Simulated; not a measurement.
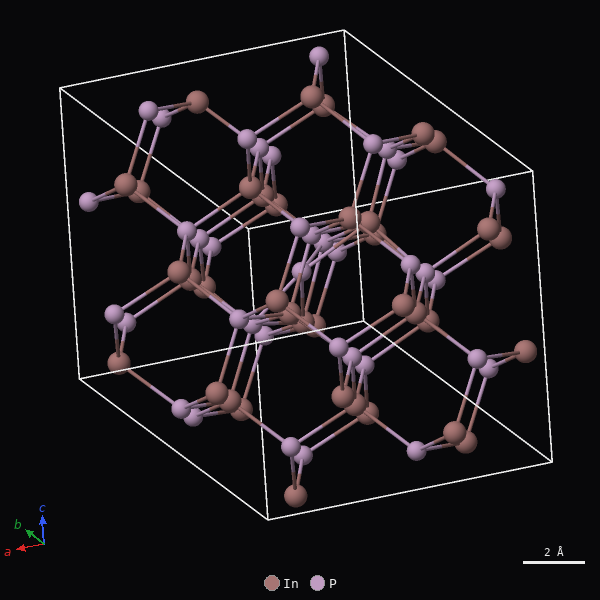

The figure gives a ball-and-stick picture of the atoms, viewed from a general direction. The outline marks the supercell. The host is InP, in a cell of 48 sites, and the cell carries a charge of +1.

Question: Describe the defect.

Answer: An interstitial phosphorus atom. It is bonded to three In and three P (about 2.8 Å to In, 2.4 Å to P).

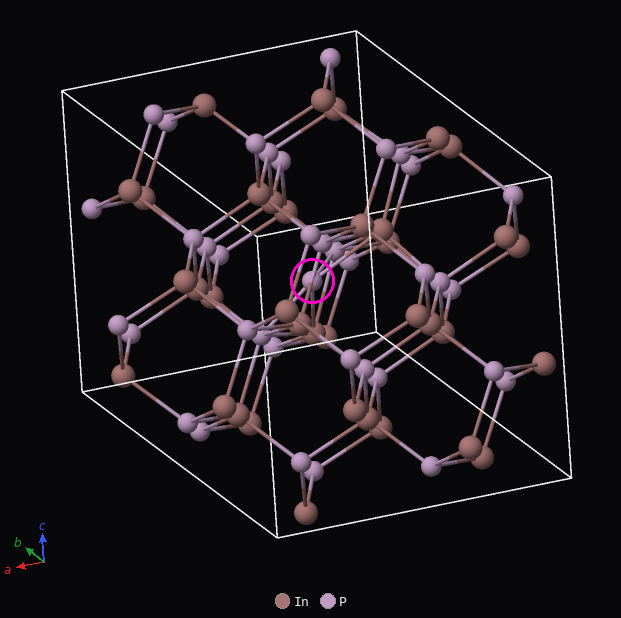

The same cell with a ring at the defect's site.

The atoms were relaxed in the host's cell with DFT PBE, scalar-relativistic, plane waves, PAW.

Time and hardware: the PBE relaxation behind this took 2.9 min of wall time on 4 threads of Intel Xeon at 2.5 GHz (Skylake/Cascade Lake). Shared machine; development build.
